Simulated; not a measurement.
**AlP: density, localisation and related maps**

Input

```
crystal:
  lattice:
    - [0.0, 2.7255, 2.7255]
    - [2.7255, 0.0, 2.7255]
    - [2.7255, 2.7255, 0.0]
  atoms:
    - { symbol: Al, position: [0.0, 0.0, 0.0] }
    - { symbol: P, position: [0.75, 0.75, 0.75] }
kpoints:
  mp_grid: { grid: [12, 12, 12] }
  band_path:
    path:
      - [0.0, 0.0, 0.0]
      - [-0.5, -0.5, 0.0]
      - [-0.375, -0.375, 0.25]
      - [-0.375, 0.0, 0.375]
      - [0.0, 0.0, 0.0]
      - [0.0, 0.0, 0.5]
      - [-0.5, -0.25, 0.25]
      - [-0.5, -0.5, 0.0]
    npoints: 5
scf:
  occupations: { method: fermi_dirac, width: 0.03 }
hamiltonian:
  xc: r2scan
  pseudopotentials: { kind: paw }
output:
  forces: true
  stress: true
  eigenvalues: true
  efg: { contact_densities: true }
  write_density: true
  write_potential: true
  elf: true
  volumetric_format: npy
```

Run with:

```sh
dft run input.yaml --threads 1 --pin off --max-ram 2048MiB --backend cpu --events-out ev --progress --plain --runs-dir out
```

Below, planes, directions and counts refer to the conventional cell (a = 5.45 Å, b = 5.45 Å, c = 5.45 Å, α = 90.00°, β = 90.00°, γ = 90.00°).

Space group F-43m.

All numbers below come from DFT, r2SCAN, PAW with the program's default frozen-core files, scalar-relativistic.

The density is the valence pseudo-density of a PAW calculation; it isn't the true density close to the nuclei.

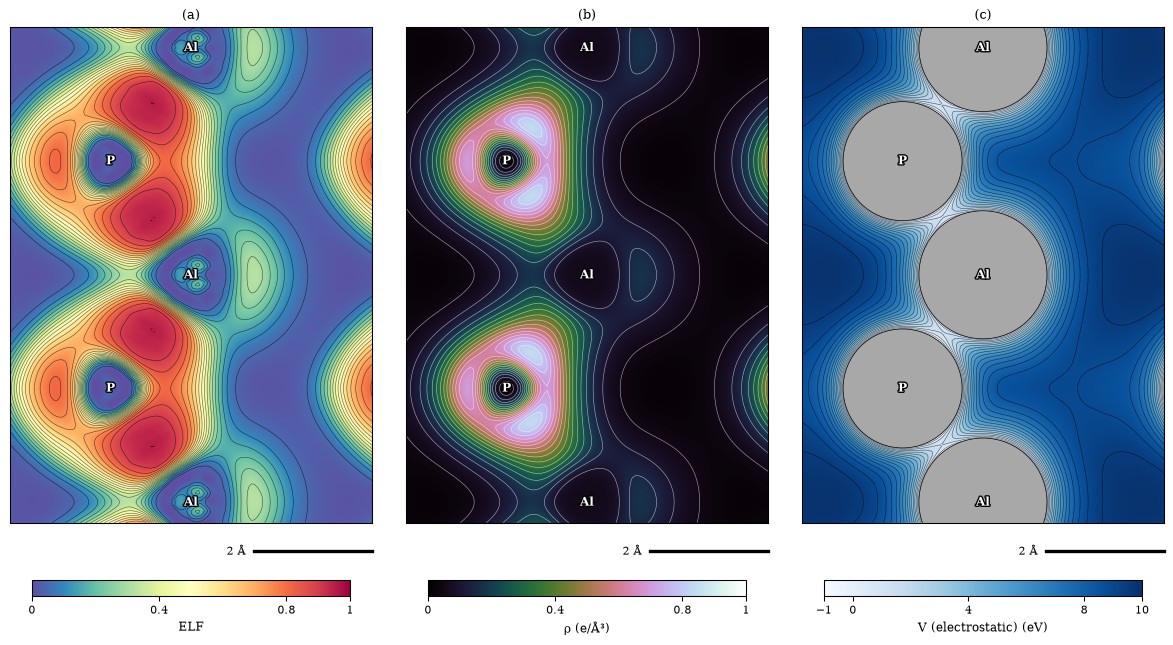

Figure 1. (a) electron localisation function; (b) valence electron density; (c) electrostatic potential energy of an electron on the (101) plane of the conventional cell. Grey discs cover the atomic cores in the potential map.

Q: What do the fields say about this system?

A: The plane passes through Al and P nuclei. Al–P (2.36 Å): the density is about 0.53 e/Å³ at the midpoint; the ELF peaks at about 0.95 between the atoms, as expected for a covalent bond. Between the atoms the lowest density in this plane is 0.02 e/Å³. Outside the cores the potential energy rises away from the atoms and is highest about 2.4 Å from the nearest atoms; its zero is arbitrary.

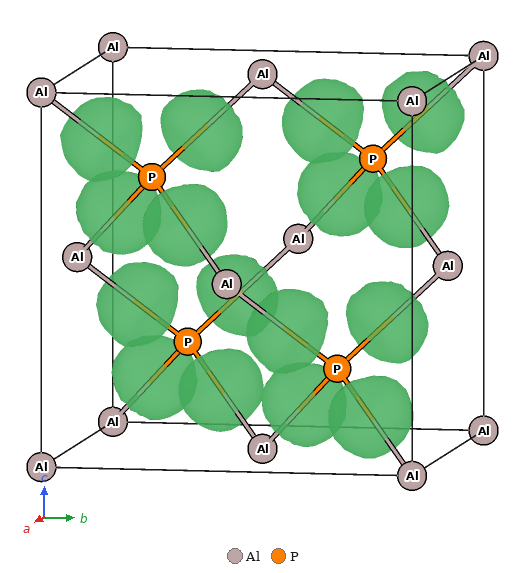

Figure 2. Isosurface of the electron localisation function at 0.85 (green), seen slightly off an axis. Only the valence region is drawn (cores and ρ < 0.01 e/Å³ removed). Sticks mark near contacts.

Q: What do the ELF domains correspond to?

A: The surface consists of 16 regions between bonded Al–P atoms (shared pairs), counted in one cell of 8 atoms. Any copies at cell faces, edges or corners count once.

Q: Does the calculation give a band gap?

A: It is gapped, with a Kohn–Sham gap of 1.9 eV on the k-point mesh, an upper bound to the gap of this method.

Timing: the run behind this (2 atoms in its input) took 11 s of wall time on one thread of Arm Neoverse V1, with a peak memory of 0.44 GiB. The host was shared, and the program was a development build.
